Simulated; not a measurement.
## Energy of Al₆H along a shift of atoms along one path

System: Al₆H (slab, 14 atoms in the cell).
Method: DFT PBE, scalar-relativistic, plane waves, PAW, PAW set soft_1, no spin polarisation.

The 6 runs differ only in the geometry, by a shift of atoms along one path in a fixed cell. The shift s is measured from run 4: H13 moves along the Cartesian direction (0.00, 0.00, 1.00), and H14 with it in fixed proportion. The structure derives from an entry of the Crystallography Open Database.

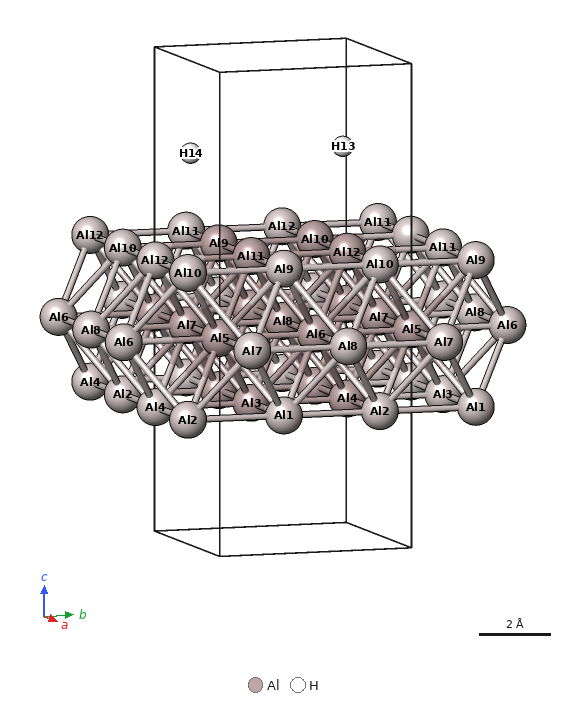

Figure 1. The structure of run 4 (ball-and-stick view of the cell of the calculation, with the vacuum cut short, seen slightly off an axis; neighbours outside the cell are drawn fainter; atoms are numbered from 1 in the order of the input).

## Input of run 4
```yaml
crystal:
  lattice:
    - [5.7135165837, 0.0, 0.0]
    - [0.0, 5.7135165837, 0.0]
    - [0.0, 0.0, 22.1746954317]
  atoms:
    - { symbol: Al, position: [0.25, 0.25, 0.1803857921] }
    - { symbol: Al, position: [0.25, 0.75, 0.1803857921] }
    - { symbol: Al, position: [0.75, 0.25, 0.1803857921] }
    - { symbol: Al, position: [0.75, 0.75, 0.1803857921] }
    - { symbol: Al, position: [0.0, 0.0, 0.2744050922] }
    - { symbol: Al, position: [0.0, 0.5, 0.2744050922] }
    - { symbol: Al, position: [0.5, 0.0, 0.2744050922] }
    - { symbol: Al, position: [0.5, 0.5, 0.2744050922] }
    - { symbol: Al, position: [0.25, 0.25, 0.3686497277] }
    - { symbol: Al, position: [0.25, 0.75, 0.3686497277] }
    - { symbol: Al, position: [0.75, 0.25, 0.3686497277] }
    - { symbol: Al, position: [0.75, 0.75, 0.3686497277] }
    - { symbol: H, position: [0.25, 0.8966485891, 0.4859004925] }
    - { symbol: H, position: [0.25, 1.1033514109, 0.4859004925] }
basis:
  ecutwfc: 420
kpoints:
  mp_grid: { grid: [5, 5, 1] }
hamiltonian:
  xc: pbe
  pseudopotentials: { kind: paw, paw: { folder: soft_1 } }
scf:
  occupations: { method: gaussian, width: 0.1 }
output:
  forces: true
  eigenvalues: true
efield:
  axis: 3
  dipole_correction: true
  ramp_width: 0.04
```

Command:
```bash
dft run input.yaml --threads 1 --pin off --max-ram 3072MiB --backend cpu --events-out ev --progress --plain --runs-dir out
```

Run 2 differs from it as follows:
```diff
-    - { symbol: H, position: [0.25, 0.8966485891, 0.4859004925] }
-    - { symbol: H, position: [0.25, 1.1033514109, 0.4859004925] }
+    - { symbol: H, position: [0.25, 0.8966485891, 0.4466665827] }
+    - { symbol: H, position: [0.25, 1.1033514109, 0.4466665827] }
```

## Results, with one run withheld

```csv
run,shift s of H13 (Å),"free energy per atom, from the lowest run given (meV)",force along the path (eV/Å)
1,−1.1900,0.00,1.086
2,−0.8700,?,?
3,−0.5500,21.12,−0.494
4,0.0000,25.49,0.078
5,0.4000,23.25,0.063
6,1.0000,21.87,0.009
```

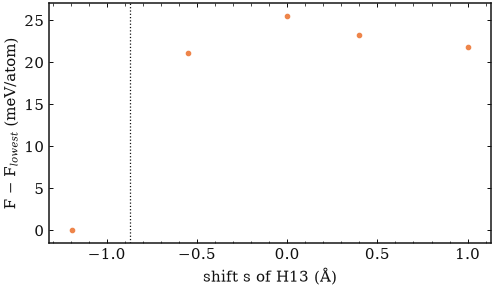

Figure 2. Free energy per atom of the runs given; the dotted line marks run 2.

Estimate the energy of run 2 from the others.

A cubic polynomial in the coordinate, fitted to the 5 runs given, misses them by at most 0.47 meV per atom. With x = s + 0.0680, it reads F = 25.036 + 0.52969 x − 11.189 x² + 7.3643 x³ (meV per atom). At run 2 it gives 13.62 meV per atom, and the run itself gives 4.49. The slope of the fit gives a force −dF/ds of −0.458 eV/Å along the path (summed over the atoms that move), and the printed forces give −0.845 eV/Å. The lowest of the runs given lies at an end of the range; the fit also has a local minimum at s = 0.92 Å.

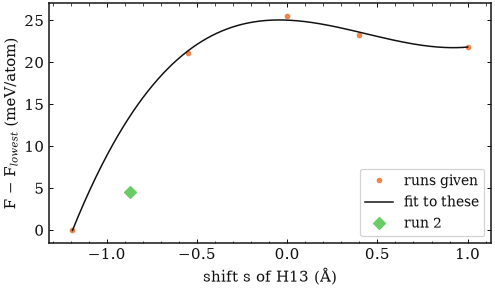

Figure 3. The fit and the withheld run.

## Output, shortened to warnings, some set-up lines, iterations and results (run 2)
```
Basis set: ecut = 420 eV, 14199 PW (Γ), exchange–correlation on 80×80×300 points (8 copies of the dense FFT grid, shifted against one another)
Symmetry: 4 space group operations
k-points: 9 of 25
Initial density: superposition of atomic densities (neutral atoms: chi_scale 0, normalization atom)
[...]
SCF iter   1: F=—  HF=-6478.444516 eV  |F-HF|=—  |Δ(HF+E_count)|=         —  Δρ=1.57e-2  dr2=7.58e0  ethr=3.10e-3  p=0.000 e·Å  D=8.19e-9 V/Å  ΔV_dip=-0.00 eV  …
SCF iter   2: F=—  HF=-6476.878832 eV  |F-HF|=—  |Δ(HF+E_count)|=    1.57e0  Δρ=6.72e-3  dr2=6.66e-1  ethr=3.10e-3  p=-0.078 e·Å  D=-1.94e-2 V/Å  ΔV_dip=0.43 eV  …
SCF iter   3: F=—  HF=-6476.872770 eV  |F-HF|=—  |Δ(HF+E_count)|=   6.06e-3  Δρ=1.96e-3  dr2=6.79e-2  ethr=1.75e-3  p=-0.021 e·Å  D=-5.25e-3 V/Å  ΔV_dip=0.12 eV  …
SCF iter   4: F=—  HF=-6476.867161 eV  |F-HF|=—  |Δ(HF+E_count)|=   5.61e-3  Δρ=8.57e-4  dr2=1.43e-2  ethr=1.79e-4  p=-0.030 e·Å  D=-7.49e-3 V/Å  ΔV_dip=0.17 eV  …
SCF iter   5: F=—  HF=-6476.866090 eV  |F-HF|=—  |Δ(HF+E_count)|=   1.07e-3  Δρ=3.78e-4  dr2=2.07e-3  ethr=3.77e-5  p=-0.029 e·Å  D=-7.31e-3 V/Å  ΔV_dip=0.16 eV  …
SCF iter   6: F=—  HF=-6476.866011 eV  |F-HF|=—  |Δ(HF+E_count)|=   7.82e-5  Δρ=1.42e-4  dr2=6.68e-4  ethr=5.44e-6  p=-0.030 e·Å  D=-7.56e-3 V/Å  ΔV_dip=0.17 eV  …
SCF iter   7: F=—  HF=-6476.865999 eV  |F-HF|=—  |Δ(HF+E_count)|=   1.20e-5  Δρ=4.64e-5  dr2=6.58e-5  ethr=1.76e-6  p=-0.031 e·Å  D=-7.83e-3 V/Å  ΔV_dip=0.17 eV  …
SCF iter   8: F=—  HF=-6476.865860 eV  |F-HF|=—  |Δ(HF+E_count)|=   1.39e-4  Δρ=1.10e-5  dr2=4.38e-6  ethr=1.73e-7  p=-0.032 e·Å  D=-7.99e-3 V/Å  ΔV_dip=0.18 eV  …
SCF iter   9: F=—  HF=-6476.865861 eV  |F-HF|=—  |Δ(HF+E_count)|=   1.20e-6  Δρ=3.52e-6  dr2=2.06e-7  ethr=1.15e-8  p=-0.032 e·Å  D=-8.00e-3 V/Å  ΔV_dip=0.18 eV  …
SCF iter  10: F=-6476.865861 eV  HF=-6476.865861 eV  |F-HF|=2.85e-8  |Δ(HF+E_count)|=   3.73e-7  Δρ=9.21e-7  dr2=1.66e-8  ethr=2.63e-10  p=-0.032 e·Å  D=-8.00e-3 V/Å  …
SCF 1 converged in 10 iterations: F = -6476.865861 eV  dr2 = 1.66e-8
SCF converged after 10 iterations
Free energy (F): -6476.865861 eV
Harris-Foulkes:  -6476.865861 eV  (|F-HF|=2.85e-8)
Internal energy: -6476.836620 eV  (E = F + TS)
E sigma→0 (E₀):  -6476.851241 eV
Entropy (-TS):   -0.029242 eV (-2.089 meV/atom)
Fermi energy:    -0.851966 eV
Dipole field:    D = -0.008024 V/Å  (p = -0.032098 e·Å, saw-weighted, corrected)
Work function:   Φ+ = 4.4443 eV   Φ− = 4.2664 eV
Levels:          The Fermi level and band energies are counted from a zero that moves with the ramp; work functions are not
--- Per-component energies (eV) ---
  E_band       = -187.420435
  E_kinetic    = 272.163653
  E_local      = -7076.063932  (includes V_loc(G=0)·N_el)
  E_nonlocal   = 122.656660
  E_hartree    = 3445.586174
  E_xc         = -456.313093
  E_vxc        = -354.566304  (∫ρ·V_xc dr)
  E_paw        = -5632.981357  (= ΣΔE_a)
  E_vpaw       = -42.581932  (= ΣTr[D̂ρ^β])
  E_aug_tail   = -0.001661  (compensation charges beyond the density's cutoff)
  E_efield     = 0.000129  (sawtooth field / dipole correction)
  E_vefield    = -0.202463  (∫n·V_field dr)
  E_ewald      = 2848.116807
  E_smearing   = -0.029242  (= −TS)
  E_closure    = -0.000000  (closes the sum)
  Σ components = -6476.865861   (vs F -6476.865861, Δ=0.00e0)
--- Forces (eV/Å), atoms counted from 1 ---
  atom   1  Al     0.00000000    -0.00666984     0.12602385
  atom   2  Al     0.00000000     0.00666984     0.12602385
  atom   3  Al     0.00000000     0.07479136    -0.10323278
  atom   4  Al     0.00000000    -0.07479136    -0.10323278
  atom   5  Al    -0.01911551     0.00000000     0.16637437
  atom   6  Al    -0.03115704     0.00000000     0.04159046
  atom   7  Al     0.01911551     0.00000000     0.16637437
  atom   8  Al     0.03115704     0.00000000     0.04159046
  atom   9  Al     0.00000000     0.37313755     0.18963792
  atom  10  Al     0.00000000    -0.37313755     0.18963792
  atom  11  Al     0.00000000     0.04408360     0.00224840
  atom  12  Al     0.00000000    -0.04408360     0.00224840
  atom  13  H      0.00000000     0.90842903    -0.42262557
  atom  14  H      0.00000000    -0.90842903    -0.42262557
  max |Σ_I F_I| component: 3.33e-5 eV/Å
```

Cost: 6 timed runs behind this (PBE single point; inputs of 14 atoms) needed 33 to 35 s of wall time each (median 34 s), on one thread of Arm Neoverse N1. The hosts were shared, so the times are rough. The program was a development build.
